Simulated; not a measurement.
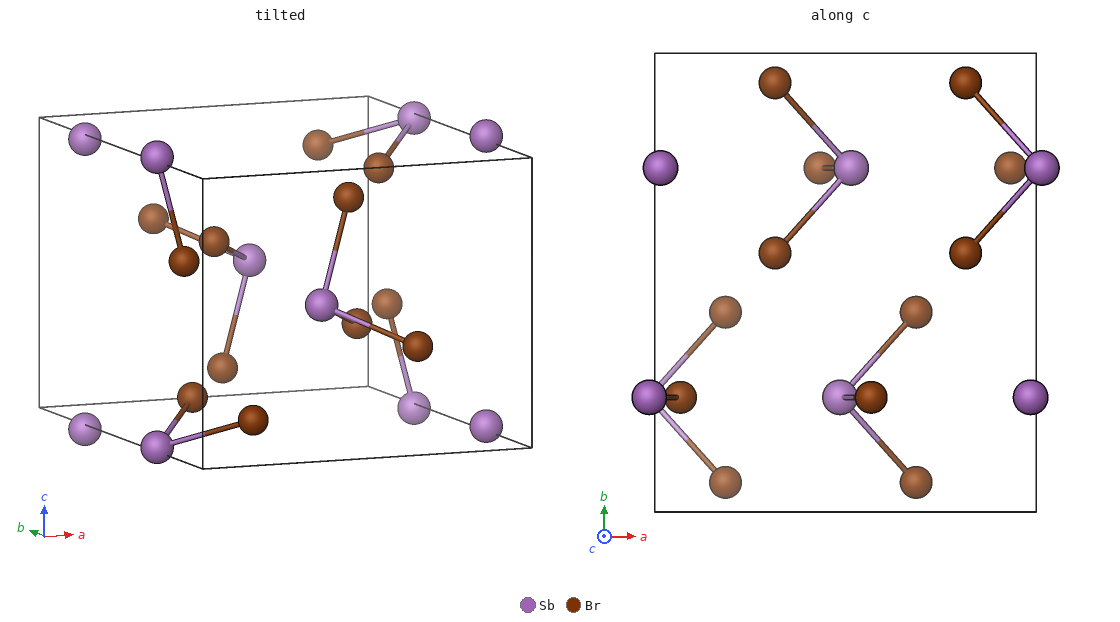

Structure drawing (ball-and-stick), viewed slightly off an axis and along the c axis. The conventional unit cell is outlined; an atom on or near a face, edge or corner is repeated at each equivalent position.

SbBr$_{3}$, space group Pnma (No. 62), a = 8.122 Å, b = 9.770 Å, c = 6.698 Å, α = 90.00°, β = 90.00°, γ = 90.00°. The cell started as a structure listed in the Materials Project. Earlier steps of the study may have refined or changed the cell and positions. It was run through an electronic-structure code as a DFT input.

This one geometry was computed with an electronic-structure code (DFT, plane waves, PAW) at five levels of theory: PBE0, PBE with spin-orbit coupling, PBE, HSE06 and r2SCAN.

### How does the band gap change with the level of theory?

PBE with spin-orbit coupling: a gap of 2.78 eV, indirect; PBE: a gap of 2.90 eV, indirect; r2SCAN: a gap of 3.28 eV, indirect; HSE06: a gap of 3.79 eV, indirect; PBE0: a gap of 4.49 eV, indirect.

### Collect the results in a table.

| level | cutoff (eV) | k-mesh of the run's cell | gap (eV) | pressure (GPa) |
| --- | --- | --- | --- | --- |
| PBE0 | 420 | 2×2×2 | 4.49 | 0.6 |
| PBE with spin-orbit coupling | 420 | 4×4×4 | 2.78 | 2.0 |
| PBE | 420 | 4×4×4 | 2.90 | 1.9 |
| HSE06 | 420 | 2×2×2 | 3.79 | 0.7 |
| r2SCAN | 500 | 4×4×4 | 3.28 | 0.7 |

Gaps are taken on the k-mesh, the band path or extra points of each run.

Run times: 5 timed runs behind this (inputs of 16 atoms) took 21 s to 2 min of wall time each (median 47 s), on one NVIDIA H100 GPU, with 2 threads of AMD EPYC 7R13 (Zen 3). Among them: r2SCAN single point, 21 s; PBE band structure, 47 s; PBE0 single point, 64 s; HSE06 single point, 2 min. Each time covers all that its run computed. The hosts were shared, and the program was a development build.
